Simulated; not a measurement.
Start from this file.

```
CELL_PARAMETERS angstrom
2.49881 0.00000 0.00000
-1.24941 2.16404 0.00000
0.00000 0.00000 24.78345
ATOMIC_POSITIONS crystal
C 0.66667 0.33333 0.33826
C 0.33333 0.66667 0.35935
C 0.33333 0.66667 0.42221
C 0.66671 0.33335 0.43656
C 0.03694 0.51847 0.56795
C 0.69896 0.84948 0.56799
C 0.36750 0.68375 0.61842
H 0.36140 0.68070 0.66174
```

### Work out the structure from the coordinates.

Its composition is HC₇. The cell comprises 1 formula unit: 1 H, 7 C. The neighbours of H is one C at 1.07 Å. The coordination, counted out to bonding distance, is C 3 to 4 (mean 3.6). The contacts within bonding distance build C and HC3 layers parallel to (001).

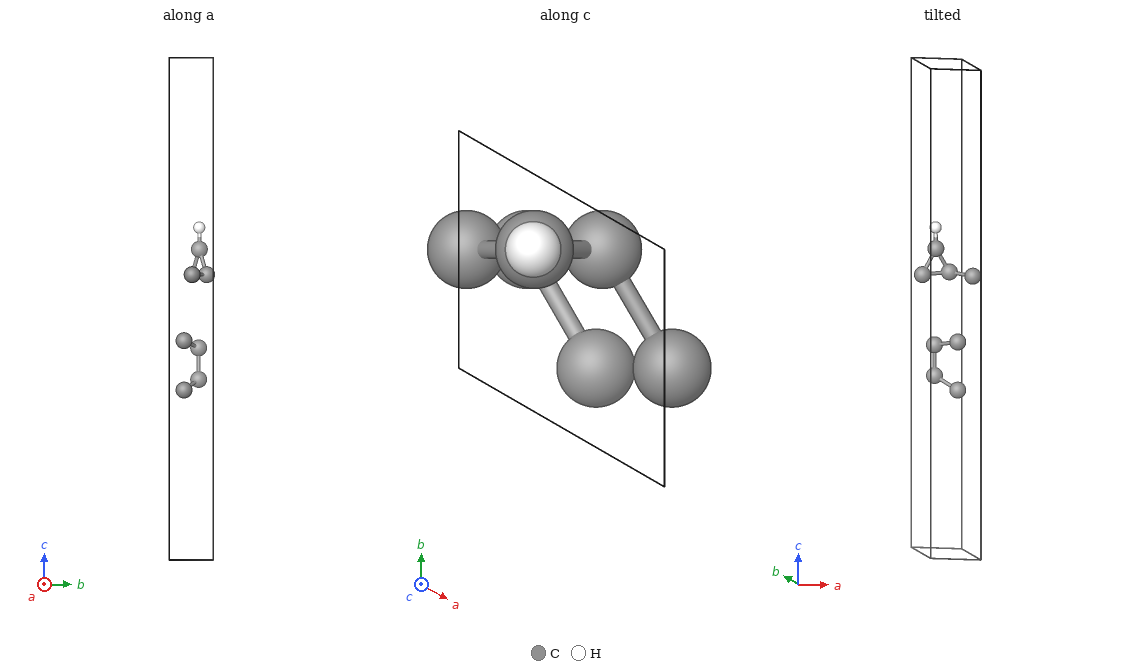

The crystal in a ball-and-stick representation, seen along the a axis, along the c axis and slightly off an axis. The lines enclose the simulation cell; boundary atoms appear with their images.

The structure was taken from an entry, possibly a prediction, of the Crystallography Open Database, from which, or from its relaxed cell, a slab was cut and an adsorbate added. The atoms were relaxed in a fixed cell with DFT PBEsol, scalar-relativistic, plane waves, PAW, but for three held in place.

Some atoms or directions were held in place while the rest relaxed, and force components of up to 6.8 eV/Å remain.

Run time: the PBEsol relaxation behind this (8 atoms in its input) took 2.5 min (wall time) on 2 threads of Intel Xeon 6975P-C (Granite Rapids), with a peak memory of 0.58 GiB. Launch command: `dft run input.yaml --threads 2 --pin off --max-ram 5120MiB --backend cpu --events-out ev --progress --plain --runs-dir out`. The host was shared with other jobs. The program was a development build.
